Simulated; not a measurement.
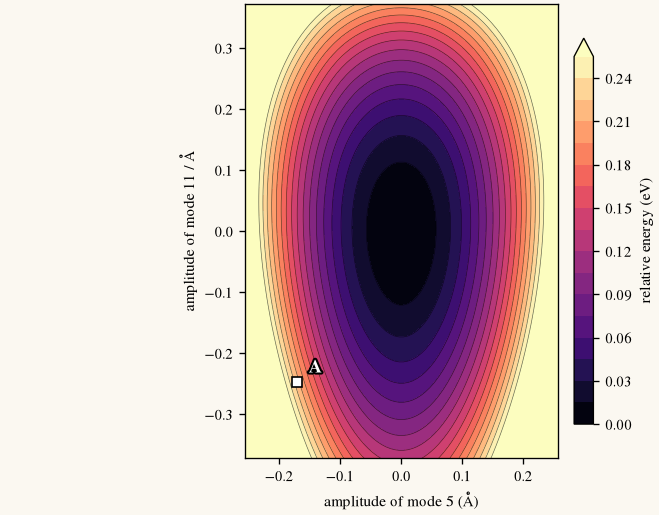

CaAlSiH (P3m1, No. 156; 4 atoms in the cell). The energy is mapped over two normal modes frozen in (zone-centre modes of the 4-atom cell of this scan). The first coordinate is: amplitude of mode 5 (190 cm⁻¹), largest displacement; the second: amplitude of mode 11 (761 cm⁻¹), largest displacement. Nothing is relaxed (the cell and all other modes fixed). The scan uses a 7 × 7 grid; 28 points were computed and 21 follow by symmetry. Points are written as (first, second). Energies: eV per cell, counted from the lowest grid point. Method: DFT LDA, scalar-relativistic, plane waves, PAW. Settings: cutoff 520 eV, k-mesh 9×9×8 in the order of the run's cell vectors, gaussian smearing 0.03 eV, no spin polarisation.

The picture shows filled contours, one colour for all values above the top of the scale, the point A. Between grid points the surface is interpolated.

**Which way does the force act at A, and how strong is it?**

A, at (−0.171 Å, −0.248 Å), is not a stationary point. The computed force is 1.9 eV for each Å towards larger values of the first coordinate and 0.57 eV for each Å towards larger values of the second coordinate.

Timing: the run behind this (4 atoms in its input) needed 7.5 min on one thread of Intel Xeon 6975P-C (Granite Rapids). The command was `dft run input.yaml --threads 1 --pin off --max-ram 2048MiB --backend cpu --events-out ev --progress --plain --runs-dir out`. The host was shared, and the program was a development build.
